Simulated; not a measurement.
```cif
data_structure
_symmetry_space_group_name_H-M 'P 1'
_symmetry_Int_Tables_number 1
_cell_length_a 3.3660
_cell_length_b 3.9585
_cell_length_c 4.5501
_cell_angle_alpha 91.922
_cell_angle_beta 95.905
_cell_angle_gamma 91.526
_cell_volume 60.24
loop_
_atom_site_label
_atom_site_type_symbol
_atom_site_fract_x
_atom_site_fract_y
_atom_site_fract_z
_atom_site_occupancy
Sr1 Sr 0.00040 0.99774 0.99860 1
Tl1 Tl 0.49960 0.50226 0.50140 1
```

Space group P1; computed without spin polarisation.

All numbers below come from DFT LDA, scalar-relativistic, plane waves, PAW.

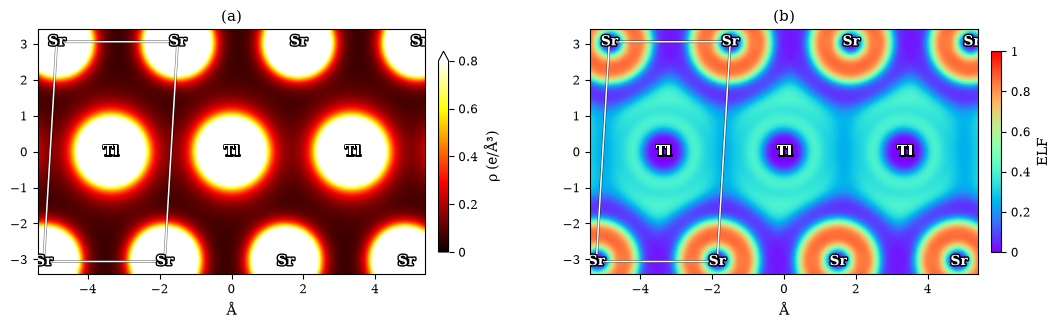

SrTl. (a) valence charge density (pseudo); (b) electron localisation function on the (011) plane of the conventional cell.

What do the fields say about this system?

Answer.
- The plane passes through Sr and Tl nuclei.
- Sr–Sr (3.37 Å): ρ is about 0.06 e/Å³ halfway; the ELF is about 0.05 at the midpoint: no localised pair shows between them.
- Tl–Tl (3.37 Å): ρ is about 0.15 e/Å³ halfway; the ELF is about 0.25 at the midpoint (no shared electron pair shows on this line).
- Sr–Tl (3.41 Å): ρ at the midpoint is about 0.11 e/Å³; the ELF is about 0.20 at the midpoint and 0.10 at its lowest between the atoms; no localised pair shows between them.
- Sr–Tl (3.58 Å): ρ at the midpoint is about 0.09 e/Å³; the ELF is about 0.20 at the midpoint and 0.10 at its lowest between the atoms (no localised pair shows between them).
- Between the atoms the lowest density in this plane is 0.06 e/Å³.
- The features right at Sr lie inside the PAW spheres, where the map follows smoothed inner orbitals and isn't to be read closely.

Does the calculation make it a metal, or give it a gap?

Answer. It has no gap at the Fermi level in this calculation.

Cost: the LDA single point behind this (2 atoms in its input) took 12 s of wall time on 4 threads of AMD EPYC 7R43 (Zen 3), with a peak memory of 0.55 GiB. Launch command: `dft run input.yaml --threads 4 --pin off --max-ram 5120MiB --backend cpu --events-out ev --progress --plain --runs-dir out`. The host was shared, and the program was a development build.
